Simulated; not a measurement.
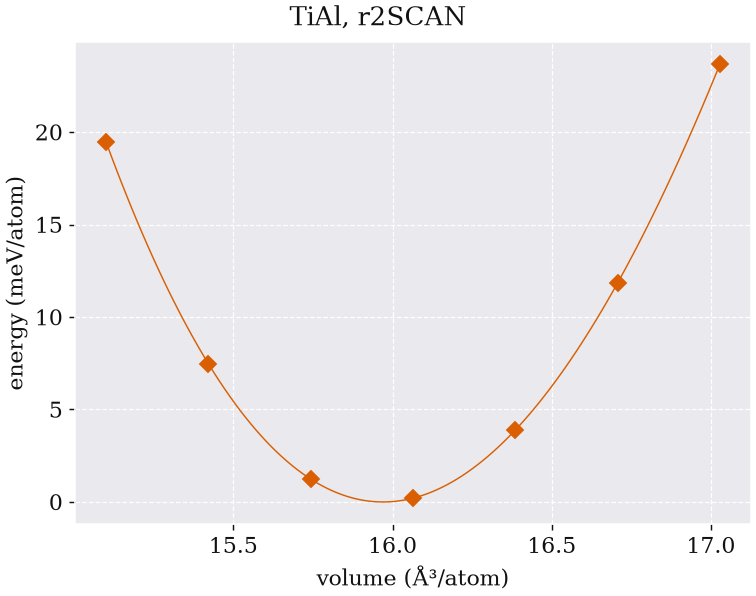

Plotted: energy against volume for TiAl, space group Pm-3m (No. 221).

The given structure:
```cif
data_structure
_symmetry_space_group_name_H-M 'P 1'
_symmetry_Int_Tables_number 1
_cell_length_a 3.1791
_cell_length_b 3.1791
_cell_length_c 3.1791
_cell_angle_alpha 90.000
_cell_angle_beta 90.000
_cell_angle_gamma 90.000
_cell_volume 32.13
loop_
_atom_site_label
_atom_site_type_symbol
_atom_site_fract_x
_atom_site_fract_y
_atom_site_fract_z
_atom_site_occupancy
Ti1 Ti 0.00000 0.00000 0.00000 1
Al1 Al 0.50000 0.50000 0.50000 1
```

Calculation: plane-wave DFT, no spin polarisation; energies at scaled volumes of the given cell, shape and fractions fixed, counted from the fit's minimum, third-order Birch-Murnaghan fit. Level: r2SCAN.

- k mesh: 8×8×8
- occupations: Fermi–Dirac
- smearing width: 0.05 eV
- potentials: built-in PAW
- wave cutoff: 500 eV
- density cutoff: 2000 eV

This calculation gives: equilibrium volume 15.97 Å³/atom and bulk modulus 120 GPa.

Now the level changes from r2SCAN to LDA. The second calculation uses wave cutoff 420.0 eV. Predict the effect.

The equilibrium volume falls from 15.97 to 15.26 Å³/atom (−4.4 %) and the bulk modulus rises from 120 to 126 GPa (+5.0 %).

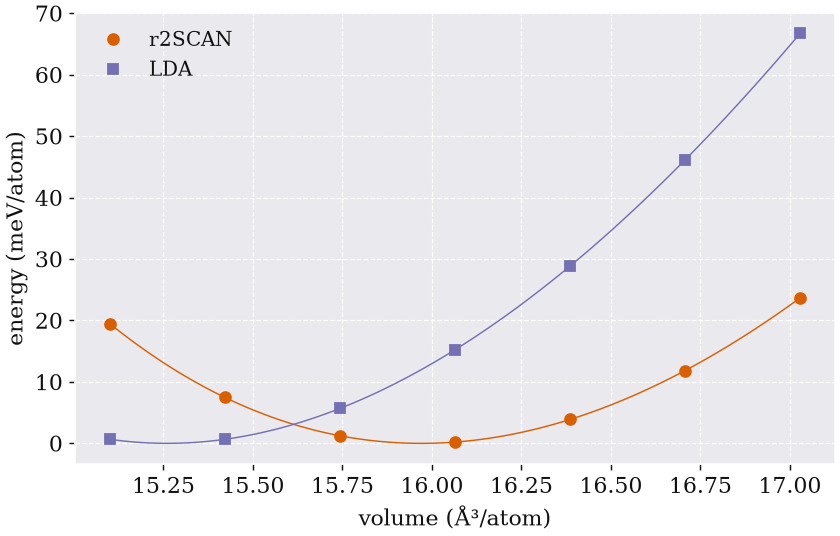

The two results together.

V0 and the bulk modulus come from third-order Birch–Murnaghan fits.

Wall-clock times with 2 atoms in the input: LDA single point (7 runs), 0.61 to 0.9 s each; r2SCAN single point (7 runs), 1.4 to 1.6 s each; LDA equation of state, 5.5 s; r2SCAN equation of state, 10 s. They ran on 2 threads of Arm Neoverse V1. The times give a sense of scale, and aren't a controlled comparison. The hosts were shared, so the times are rough. The program was a development build.
